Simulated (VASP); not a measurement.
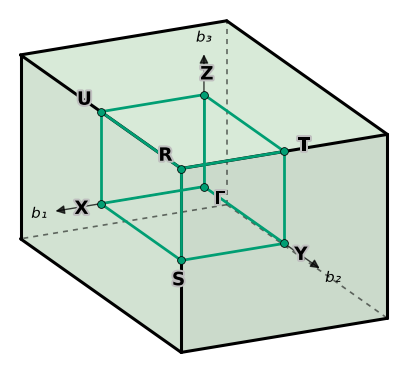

The figure shows the first Brillouin zone with its special points and a band path. Crystal: Co2P, an entry of the Crystallography Open Database, as set up for an electronic-structure calculation. The drawing is computed from the coordinates (standard cell, symmetry found to 0.002 Å).

Labels and path follow the convention of Hinuma et al. (2017), as computed by seekpath; the arrows show the directions of the reciprocal primitive vectors b₁, b₂, b₃.

Question: Which Bravais lattice has this zone?

Answer: A primitive orthorhombic lattice (oP; extended symbol oP1). The zone is a parallelepiped in its combinatorial type: 6 faces (6 with 4 edges), 12 edges, 8 vertices.

Question: In which order does the conventional band path visit the special points?

Answer: Γ–X–S–Y–Γ–Z–U–R–T–Z | X–U | Y–T | S–R

The PBE single point behind this (12 atoms in its input) took 18 min on one MPI rank of Intel Xeon Platinum 8375C (Ice Lake). The command was `mpirun -np 1 vasp_std > vasp.out`. The host was shared with other jobs.
